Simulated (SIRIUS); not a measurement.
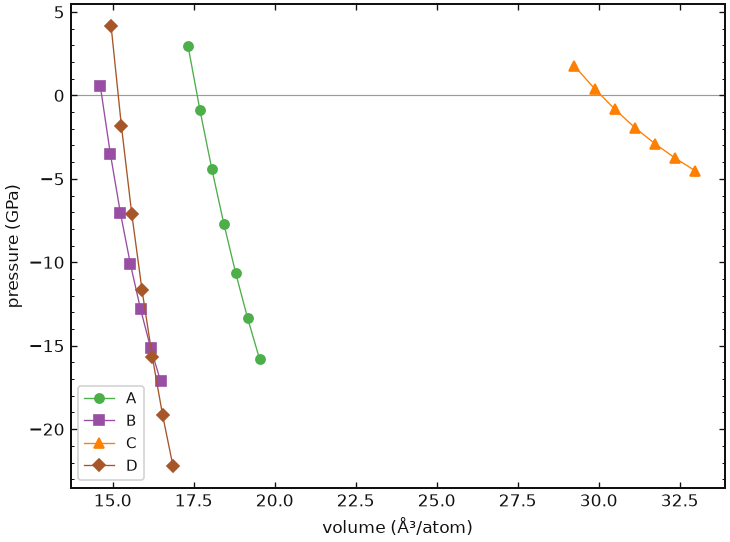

The picture above shows the pressure against volume, with one curve for each element, for Bi, Nb, Pd and Pt (all in space group Im-3m (No. 229)). The labels are replaced by letters.

How it was computed, with SIRIUS 7.10.0: plane-wave DFT, no spin polarisation; energies at scaled volumes of the given cell, shape and fractions fixed, counted from the fit's minimum, third-order Birch-Murnaghan fit. Level: PBEsol.

- occupations: Fermi–Dirac
- smearing width: 0.05 eV
- potentials: dojo sr pbesol 0.4.1 standard

Which letter stands for which compound?

A: Nb; B: Pd; C: Bi; D: Pt.

Limits of the calculation: the fit and the printed pressures may not fully agree, or the minimum may lie near the end of the range (Pd); spin-orbit coupling left out, heavy elements (Bi, Pt).

Run times: 4 timed runs behind this (PBEsol equation of state) took 98 s to 3.3 min of wall time each, on one thread of Arm Neoverse V1 or Arm Neoverse V2. The hosts were shared, so the times are rough.
